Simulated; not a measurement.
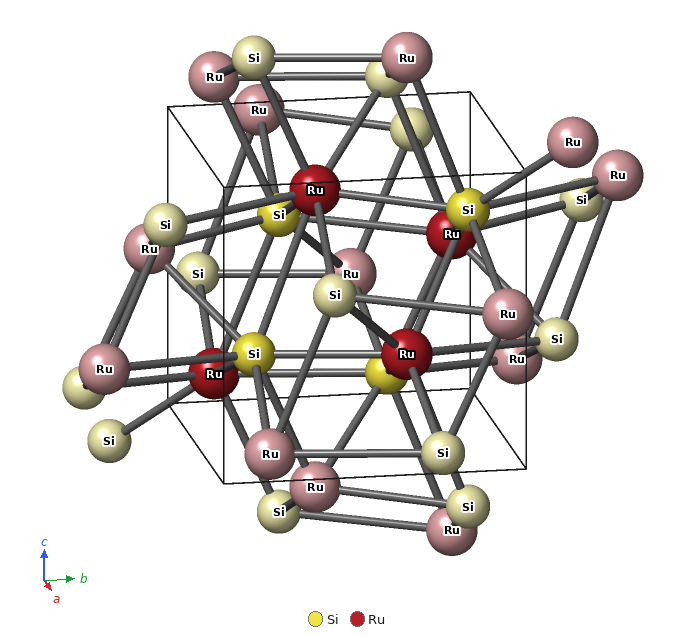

The crystal in a ball-and-stick representation, seen slightly off an axis. The parallelepiped is the conventional unit cell. Outside the box, the atoms bonded to those within are drawn, in fainter colours.

SiRu, space group P2_13 (No. 198), a = 4.705 Å, b = 4.705 Å, c = 4.705 Å, α = 90.00°, β = 90.00°, γ = 90.00°. The model was built from a structure listed in the Materials Project. Earlier steps of the study may have refined or changed the cell and positions. A calculation with the program used it as input.

This one geometry was computed with an electronic-structure code (DFT, plane waves, PAW) at five levels of theory: PBE0, r2SCAN, PBE with spin-orbit coupling, PBE and HSE06. It was relaxed beforehand with r2SCAN.

**Which level gives the highest pressure at this volume, and what does that say about its equilibrium volume?**

Highest: PBE with spin-orbit coupling (5.0 GPa) and PBE (4.9 GPa), which points to the largest equilibrium volume. Lowest, with the smallest volume: PBE0 (-3.9 GPa) and HSE06 (-3.9 GPa). Levels within 0.5 GPa of each other can't be told apart.

**How does the band gap change with the level of theory?**

PBE with spin-orbit coupling: a gap of 0.16 eV, indirect; PBE: a gap of 0.24 eV, indirect; r2SCAN: a gap of 0.29 eV, indirect; HSE06: a gap of 0.75 eV, indirect; PBE0: a gap of 1.42 eV, indirect.

**Collect the results in a table.**

| level | cutoff (eV) | k-mesh of the run's cell | gap (eV) | pressure (GPa) |
| --- | --- | --- | --- | --- |
| PBE0 | 420 | 4×4×4 | 1.42 | -3.9 |
| r2SCAN | 500 | 6×6×6 | 0.29 | 0.0 |
| PBE with spin-orbit coupling | 420 | 6×6×6 | 0.16 | 5.0 |
| PBE | 420 | 6×6×6 | 0.24 | 4.9 |
| HSE06 | 420 | 4×4×4 | 0.75 | -3.9 |

Gaps are taken on the k-mesh, the band path or extra points of each run.

Time and hardware: 5 timed runs behind this (inputs of 8 atoms) took 9 s to 1.7 min of wall time each (median 38 s), on 4 threads of Arm Neoverse V1. Of these: PBE band structure, 9 s; r2SCAN single point, 11 s; PBE0 single point, 99 s; HSE06 single point, 1.7 min. Launch command: `dft run input.yaml --threads 4 --pin off --max-ram 5529MiB --backend cpu --events-out ev --progress --plain --runs-dir out`. Each time covers all that its run computed. The hosts were shared, so the times are rough. The program was a development build.
